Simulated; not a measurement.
# Run report: Sn, phonon calculation (part 2 of 2)

Sn (1 atom in the cell); DFT, LDA, plane waves, PAW, no spin polarisation; cutoff 420 eV, 14×14×14 k-mesh, Fermi–Dirac smearing of 0.1 eV. The structure derives from a Materials Project entry. It belongs to a series of runs on one base structure; here: displacement of 0.03 Å, PAW files.

Geometry of the input (Å; fractional positions):
```
-1.7347  1.7342  2.1413
1.7347  -1.7342  2.1413
1.7347  1.7342  -2.1413
Sn 0.0000  0.0000  0.0000
```

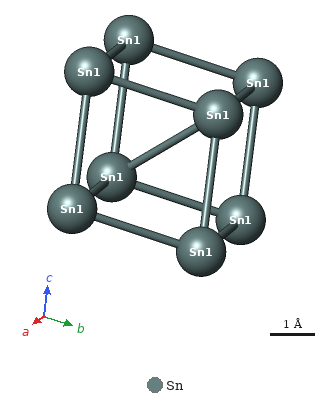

*The structure as given in the input (ball-and-stick view of the reduced cell, seen slightly off an axis; atoms are numbered from 1 in the order of the input).*

Log, continued
```
SCF iter   1: F=—  HF=-11759.004362 eV  |F-HF|=—  |Δ(HF+E_count)|=         —  Δρ=4.97e-4  dr2=1.64e-4  ethr=6.37e-7  ⟨swp⟩=2.0  Hψ=90761  notcnv=0  defer=11
preconditioner: auto → Kerker (q_TF=auto, 2.465 Å⁻¹)  [metal: Δε(μ)=0.011 eV  Ē_g=20.927 eV  σ=0.100 eV  W_gap=0.03  n_scr=16 (ndim 8)  ℏωp=27.4 eV  f_vac=0.000  D(μ)=0.88/eV (n_scr^D=2)]
SCF iter   2: F=—  HF=-11759.004331 eV  |F-HF|=—  |Δ(HF+E_count)|=   3.15e-5  Δρ=2.96e-4  dr2=6.42e-5  ethr=5.86e-7  ⟨swp⟩=1.0  Hψ=12955  notcnv=0  defer=11
SCF iter   3: F=—  HF=-11759.004315 eV  |F-HF|=—  |Δ(HF+E_count)|=   1.61e-5  Δρ=5.03e-5  dr2=3.59e-6  ethr=2.29e-7  ⟨swp⟩=2.5  Hψ=22756  notcnv=0  defer=11
SCF iter   4: F=—  HF=-11759.004314 eV  |F-HF|=—  |Δ(HF+E_count)|=   7.83e-7  Δρ=1.62e-5  dr2=3.88e-7  ethr=1.28e-8  ⟨swp⟩=1.8  Hψ=13777  notcnv=0  defer=11
SCF iter   5: F=—  HF=-11759.004314 eV  |F-HF|=—  |Δ(HF+E_count)|=   3.03e-7  Δρ=4.65e-6  dr2=1.58e-8  ethr=1.39e-9  ⟨swp⟩=3.0  Hψ=23231  notcnv=0  defer=11
SCF iter   6: F=—  HF=-11759.004314 eV  |F-HF|=—  |Δ(HF+E_count)|=   2.24e-9  Δρ=1.06e-6  dr2=8.16e-10  ethr=5.65e-11  ⟨swp⟩=2.0  Hψ=14359  notcnv=0  defer=11
SCF iter   7: F=-11759.004314 eV  HF=-11759.004314 eV  |F-HF|=4.91e-11  |Δ(HF+E_count)|=  7.09e-11  Δρ=3.13e-7  dr2=5.33e-11  ethr=1.00e-12  ⟨swp⟩=5.0  Hψ=47673  notcnv=0
SCF 9 converged in 7 iterations: F = -11759.004314 eV  dr2 = 5.33e-11
Basis set: ecut = 420 eV, 995 PW (Γ), FFT grids on a1, a2, −a1+a2+a3
Symmetry: 16 space group operations
k-points: 256 of 1372
SCF iter   1: F=—  HF=-11759.004622 eV  |F-HF|=—  |Δ(HF+E_count)|=         —  Δρ=1.05e-6  dr2=5.36e-10  ethr=3.57e-11  ⟨swp⟩=4.7  Hψ=21275  notcnv=0
preconditioner: auto → Kerker (q_TF=auto, 2.465 Å⁻¹)  [metal: Δε(μ)=0.068 eV  Ē_g=21.785 eV  σ=0.100 eV  W_gap=0.16  n_scr=14 (ndim 8)  ℏωp=27.4 eV  f_vac=0.000  D(μ)=0.88/eV (n_scr^D=2)]
SCF iter   2: F=-11759.004622 eV  HF=-11759.004622 eV  |F-HF|=8.73e-11  |Δ(HF+E_count)|=  3.62e-10  Δρ=3.66e-7  dr2=8.95e-11  ethr=1.91e-12  ⟨swp⟩=4.0  Hψ=14438  notcnv=0
SCF 10 converged in 2 iterations: F = -11759.004622 eV  dr2 = 8.95e-11
Symmetry: 4 space group operations
k-points: 256 of 1372 (time reversal used)
iter 1 solved again at ethr=5.90e-7 eV; its pass at ethr=3.10e-3 eV (dr2=1.65e-4 eV) is discarded
SCF iter   1: F=—  HF=-11759.004306 eV  |F-HF|=—  |Δ(HF+E_count)|=         —  Δρ=5.15e-4  dr2=1.38e-4  ethr=5.90e-7  ⟨swp⟩=2.0  Hψ=35008  notcnv=0  defer=41
preconditioner: auto → Kerker (q_TF=auto, 2.465 Å⁻¹)  [metal: Δε(μ)=0.003 eV  Ē_g=21.786 eV  σ=0.100 eV  W_gap=0.01  n_scr=14 (ndim 8)  ℏωp=27.4 eV  f_vac=0.000  D(μ)=0.88/eV (n_scr^D=2)]
SCF iter   2: F=—  HF=-11759.004282 eV  |F-HF|=—  |Δ(HF+E_count)|=   2.35e-5  Δρ=3.21e-4  dr2=5.66e-5  ethr=4.92e-7  ⟨swp⟩=1.0  Hψ=4976  notcnv=0  defer=41
SCF iter   3: F=—  HF=-11759.004268 eV  |F-HF|=—  |Δ(HF+E_count)|=   1.42e-5  Δρ=4.80e-5  dr2=2.17e-6  ethr=2.02e-7  ⟨swp⟩=2.1  Hψ=8556  notcnv=0  defer=41
SCF iter   4: F=—  HF=-11759.004267 eV  |F-HF|=—  |Δ(HF+E_count)|=   6.02e-7  Δρ=1.37e-5  dr2=1.72e-7  ethr=7.74e-9  ⟨swp⟩=1.5  Hψ=5381  notcnv=0  defer=41
SCF iter   5: F=—  HF=-11759.004267 eV  |F-HF|=—  |Δ(HF+E_count)|=   3.95e-8  Δρ=3.90e-6  dr2=5.62e-9  ethr=6.16e-10  ⟨swp⟩=2.2  Hψ=8374  notcnv=0  defer=41
SCF iter   6: F=—  HF=-11759.004267 eV  |F-HF|=—  |Δ(HF+E_count)|=  4.20e-10  Δρ=8.23e-7  dr2=3.72e-10  ethr=2.01e-11  ⟨swp⟩=2.3  Hψ=8676  notcnv=0  defer=41
SCF iter   7: F=-11759.004267 eV  HF=-11759.004267 eV  |F-HF|=9.09e-12  |Δ(HF+E_count)|=  5.09e-11  Δρ=2.06e-7  dr2=1.70e-11  ethr=1.00e-12  ⟨swp⟩=4.9  Hψ=17345  notcnv=0
SCF 11 converged in 7 iterations: F = -11759.004267 eV  dr2 = 1.70e-11
k-points: 400 of 1372 (time reversal used)
iter 1 solved again at ethr=6.30e-7 eV; its pass at ethr=3.10e-3 eV (dr2=1.76e-4 eV) is discarded
SCF iter   1: F=—  HF=-11759.003833 eV  |F-HF|=—  |Δ(HF+E_count)|=         —  Δρ=5.27e-4  dr2=1.44e-4  ethr=6.30e-7  ⟨swp⟩=2.0  Hψ=54759  notcnv=0  defer=32
preconditioner: auto → Kerker (q_TF=auto, 2.465 Å⁻¹)  [metal: Δε(μ)=0.022 eV  Ē_g=21.785 eV  σ=0.100 eV  W_gap=0.06  n_scr=14 (ndim 8)  ℏωp=27.4 eV  f_vac=0.000  D(μ)=0.88/eV (n_scr^D=2)]
SCF iter   2: F=—  HF=-11759.003807 eV  |F-HF|=—  |Δ(HF+E_count)|=   2.60e-5  Δρ=3.25e-4  dr2=5.90e-5  ethr=5.13e-7  ⟨swp⟩=1.0  Hψ=7785  notcnv=0  defer=32
SCF iter   3: F=—  HF=-11759.003792 eV  |F-HF|=—  |Δ(HF+E_count)|=   1.49e-5  Δρ=5.06e-5  dr2=2.85e-6  ethr=2.11e-7  ⟨swp⟩=2.0  Hψ=13375  notcnv=0  defer=32
SCF iter   4: F=—  HF=-11759.003792 eV  |F-HF|=—  |Δ(HF+E_count)|=   6.92e-8  Δρ=1.44e-5  dr2=2.15e-7  ethr=1.02e-8  ⟨swp⟩=1.8  Hψ=8395  notcnv=0  defer=32
SCF iter   5: F=—  HF=-11759.003792 eV  |F-HF|=—  |Δ(HF+E_count)|=   5.44e-8  Δρ=4.03e-6  dr2=6.40e-9  ethr=7.69e-10  ⟨swp⟩=2.4  Hψ=13287  notcnv=0  defer=32
SCF iter   6: F=—  HF=-11759.003792 eV  |F-HF|=—  |Δ(HF+E_count)|=  7.28e-11  Δρ=8.25e-7  dr2=4.00e-10  ethr=2.29e-11  ⟨swp⟩=2.5  Hψ=13568  notcnv=0  defer=32
SCF iter   7: F=-11759.003792 eV  HF=-11759.003792 eV  |F-HF|=2.00e-11  |Δ(HF+E_count)|=  7.82e-11  Δρ=2.30e-7  dr2=2.65e-11  ethr=1.00e-12  ⟨swp⟩=5.0  Hψ=27341  notcnv=0
SCF 12 converged in 7 iterations: F = -11759.003792 eV  dr2 = 2.65e-11
SCF converged after 2 iterations
Free energy (F): -11759.004622 eV
Harris-Foulkes:  -11759.004622 eV  (|F-HF|=8.73e-11)
Internal energy: -11758.974827 eV  (E = F + TS)
E sigma→0 (E₀):  -11758.989725 eV
Entropy (-TS):   -0.029794 eV (-14.897 meV/atom)
Fermi energy:    11.372484 eV
--- Per-component energies (eV) ---
  E_band       = -147.719206
  E_kinetic    = 375.880863
  E_local      = -1583.514412  (includes V_loc(G=0)·N_el)
  E_nonlocal   = -56.690589
  E_hartree    = 1010.096815
  E_xc         = -759.802131
  E_vxc        = -199.156551  (∫ρ·V_xc dr)
  E_paw        = -7986.148756  (= ΣΔE_a)
  E_vpaw       = -704.432727  (= ΣTr[D̂ρ^β])
  E_aug_tail   = -0.000001  (compensation charges beyond the density's cutoff)
  E_ewald      = -2759.646412
  E_core_change = 0.849796  (= ΣΔE_core)
  E_smearing   = -0.029794  (= −TS)
  E_closure    = -0.000000  (closes the sum)
  Σ components = -11759.004622   (vs F -11759.004622, Δ=0.00e0)
--- Forces (eV/Å), atoms counted from 1 ---
  atom   1  Sn     0.00000000     0.00000000     0.00000000
  atom   2  Sn    -0.00000000    -0.00000000     0.00000000
  max |Σ_I F_I| component: 2.52e-29 eV/Å
--- Band table (eV; the first three rows and the last of 372) ---
  k-point 0: bands = ["-10.2207", "-10.1427", "-10.1341", "-10.1339", "-10.0691", "-10.0440", "-9.9670", "-9.9431", "-9.9324", "-9.8689", "-0.1926", "5.7499", "7.1456", "13.7780", "14.6512", "17.8363", "18.0436", "19.2654", "19.5488", "19.5544"]
  k-point 1: bands = ["-10.2164", "-10.1383", "-10.1369", "-10.1213", "-10.0692", "-10.0392", "-9.9680", "-9.9482", "-9.9356", "-9.8825", "-0.0589", "4.5789", "8.5547", "13.9380", "14.7952", "17.9488", "18.1391", "18.6284", "18.9722", "19.0100"]
  k-point 2: bands = ["-10.2044", "-10.1504", "-10.1212", "-10.0856", "-10.0721", "-10.0255", "-9.9688", "-9.9626", "-9.9442", "-9.9203", "0.3429", "3.1534", "10.6825", "14.4113", "15.2211", "17.4111", "17.4708", "17.9306", "18.2978", "18.4268"]
  k-point 371: bands = ["-10.1007", "-10.0984", "-10.0979", "-10.0952", "-10.0428", "-10.0211", "-9.9743", "-9.9722", "-9.8801", "-9.8761", "6.5385", "7.0371", "8.4460", "9.4005", "9.8703", "10.8477", "11.6173", "12.1326", "20.4742", "21.2317"]
--- Phonons: 8 displaced members + 4 references (amplitude of the first 0.03 Å, Σ member SCF iterations 56) ---
  ASR residual: 4.340e-5 → 0.000e0 eV/Å²; symmetrization residual: 3.179e-4 eV/Å²
  largest component of a force at the reference: 1.3e-29 eV/Å
  ASR residual per site (eV/Å²): 4.34e-5
  Γ frequencies (cm⁻¹): 0.00 0.00 0.00
--- Phonons (by wavevector): 5 wavevectors in 4 supercells ---
  supercell 1 (2 cells, vectors [1, 0, 0], [0, 1, 0], [0, 0, 2] in multiples of the cell's): 2 displaced members by 0.03 Å; free energy -11759.004622 eV; taken off its force constants: by the sum rule 3.2e-5, by the symmetrisation 3.2e-4 eV/Å²
  symmetry images taken by strict's conditions (phonons.symmetry_images: auto; settled by no image being taken that strict refuses)
  supercell 2 (2 cells, vectors [1, 0, 0], [0, 2, 0], [0, 0, 1] in multiples of the cell's): 2 displaced members by 0.03 Å; free energy -11759.004622 eV; taken off its force constants: by the sum rule 9.6e-6, by the symmetrisation 1.1e-4 eV/Å²; Γ matrix within 0.0e0 eV/Å² of supercell 1's
  symmetry images taken by strict's conditions (phonons.symmetry_images: auto; settled by no image being taken that strict refuses)
  supercell 3 (2 cells, vectors [1, 0, 0], [1, 1, 1], [0, 0, 2] in multiples of the cell's): 2 displaced members by 0.03 Å; free energy -11759.004622 eV; taken off its force constants: by the sum rule 9.5e-6, by the symmetrisation 1.1e-4 eV/Å²; Γ matrix within 0.0e0 eV/Å² of supercell 1's
  symmetry images taken by strict's conditions (phonons.symmetry_images: auto; settled by no image being taken that strict refuses)
  supercell 4 (2 cells, vectors [0, 1, 1], [-1, 0, -1], [0, 0, 2] in multiples of the cell's): 2 displaced members by 0.03 Å; free energy -11759.004622 eV; taken off its force constants: by the sum rule 4.3e-5, by the symmetrisation 4.4e-16 eV/Å²; Γ matrix within 0.0e0 eV/Å² of supercell 1's
  symmetry images taken by strict's conditions (phonons.symmetry_images: auto; settled by no image being taken that strict refuses)
  q = [0.0000, 0.0000, 0.0000] (star 1, supercell 1; hermiticity 0.00e0, symmetrization 0.00e0): 0.00 0.00 0.00
  q = [0.0000, 0.0000, -0.5000] (star 2, supercell 1; hermiticity 2.45e-16, symmetrization 0.00e0): -10.44 27.11 99.56
  q = [0.0000, -0.5000, 0.0000] (star 2, supercell 2; hermiticity 2.45e-16, symmetrization 3.88e-16): 18.92 35.42 102.05
  q = [0.0000, -0.5000, -0.5000] (star 2, supercell 3; hermiticity 2.45e-16, symmetrization 0.00e0): 19.05 35.53 102.09
  q = [-0.5000, -0.5000, -0.5000] (star 1, supercell 4; hermiticity 2.45e-16, symmetrization 0.00e0): 60.12 60.18 115.32
  joined force constants: q→R imaginary residual 0.00e0
  density of states and harmonic sums: on the 24×24×26 q-mesh, interpolated from the force constants of a 2×2×2 supercell (no non-analytic term)
  largest difference from the sums on the solved wave vectors: F 1.47e-1 eV, S 1.99e-4 and C_V 5.25e-5 eV/K
  zero-point energy: 0.010100 eV/cell   skipped modes (ω ≤ 0): 117, of them read as no rigid motion or as one in doubt: 114 (1.549e-2 modes/cell left out, lowest -10.44 cm⁻¹)   left out of the sums: 5.23e-3 of the cell's modes: C_V's classical limit lies that fraction below 3 k_B per atom; for a crystal, a wire or a layer, F and S can be off by more, and a phonons.interpolated_qmesh denser along its periods is the remedy for the sampling
```

File phthermo.tsv
```
# format = dft-phthermo/1
# interpolated_qmesh = 24 24 26
# force_constants_supercell = 2 2 2
# non_analytic_term = not included (the non-analytic LO-TO correction is not applied to the interpolated dynamical matrix; polar crystals: no LO-TO splitting at GAMMA, and LO and other optical branches, acoustic branches and sound speeds, and with them the density of states and the thermodynamics, can be off between the wave vectors that the force constants were sampled on, most near GAMMA; a larger extent of the force constants narrows that region and is not shown to mend the acoustic slopes)
# zero_point_energy_ev = 1.0100225205e-2
# n_skipped_modes = 117
# share_of_modes_left_out = 5.2305911681e-3
# vibrations_at_or_below_zero_n_entries = 114
# vibrations_at_or_below_zero_modes_per_cell = 1.5491452991e-2
# vibrations_at_or_below_zero_lowest_omega_inv_cm = -10.436
# rigid_motions_known_by = geometry
# t_k	f_vib_ev	s_ev_per_k	c_v_ev_per_k
0.0000	1.0100225205e-2	0.0000000000e0	0.0000000000e0
100.0000	-9.6260846658e-3	3.6974394853e-4	2.4155479855e-4
200.0000	-5.6136906624e-2	5.4199887599e-4	2.5306767804e-4
300.0000	-1.1583321511e-1	6.4512718228e-4	2.5532837991e-4
400.0000	-1.8419915976e-1	7.1870671056e-4	2.5612970526e-4
500.0000	-2.5903533235e-1	7.7590504622e-4	2.5650239797e-4
600.0000	-3.3903585052e-1	8.2269057855e-4	2.5670532662e-4
700.0000	-4.2333463825e-1	8.6227180555e-4	2.5682784937e-4
800.0000	-5.1131489345e-1	8.9657193533e-4	2.5690743714e-4
900.0000	-6.0251486414e-1	9.2683461422e-4	2.5696203221e-4
1000.0000	-6.9657584868e-1	9.5391039659e-4	2.5700109870e-4
```

Key numbers

- outcome: converged
- space group (tolerance 0.01 Å): I4/mmm (139)
- electrons treated: 28
- free energy: −11759.0046 eV
- Fermi energy: 11.372 eV
- largest force (length of the vector): under 0.001 eV/Å
- wall time: 3.2 min (CPU time 6.3 min)
- peak memory: 1 GiB

Settings noted for this run: displacement of 0.03 A, PAW files.

Hardware: 2 threads of Arm Neoverse V2. The host was shared with other jobs. The program was a development build.
